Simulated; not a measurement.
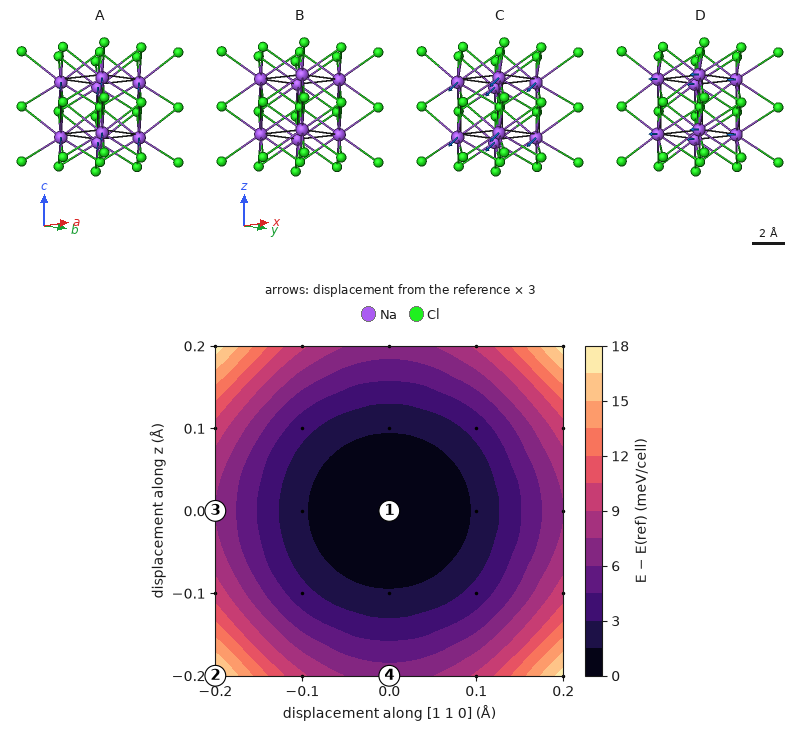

Energy scan for crystalline NaCl (Pm-3m), in which the Na atom (one in each cell of 2 atoms) is moved over the plane of the Cartesian directions [1 1 0] and z, all else fixed. The map is interpolated between the computed points (dots). The frames are shuffled; each belongs to one numbered point. Style: ball-and-stick. Shown: the cell of the calculation, nearly along the normal of the scanned plane. Blue arrows: displacements from the reference.

Level of theory: DFT PBE, scalar-relativistic, plane waves, PAW. Settings: plane-wave cutoff 420 eV; k-point mesh 6 × 6 × 6; occupations gaussian; smearing width 0.05 eV; no spin polarisation. Energies (free energies at the smearing named) are counted from the cell as listed in its source, which wasn't relaxed.

> Which frame belongs to which numbered point?

Point 1 is frame B, at (0.00, 0.00) and 0.0 meV/cell; 2 is frame C, at (−0.20, −0.20) and 17.2 meV/cell; 3 is frame D, at (−0.20, 0.00) and 7.4 meV/cell; 4 is frame A, at (0.00, −0.20) and 6.8 meV/cell. In pairs of (displacement along [1 1 0] (Å); displacement along z (Å)): the lowest computed point lies at (0.00, 0.00) (0.0 meV/cell), the highest at (−0.20, −0.20), (0.20, 0.20), (0.20, −0.20), (−0.20, 0.20) (17.2 meV/cell).  Over the ranges scanned the energy rises by about as much along both axes.

Time and hardware: 9 of the runs behind this (PBE single point; inputs of 2 atoms) needed 0.55 to 1.8 s of wall time each (median 1.5 s), on one thread (processor not recorded). The program was a development build.
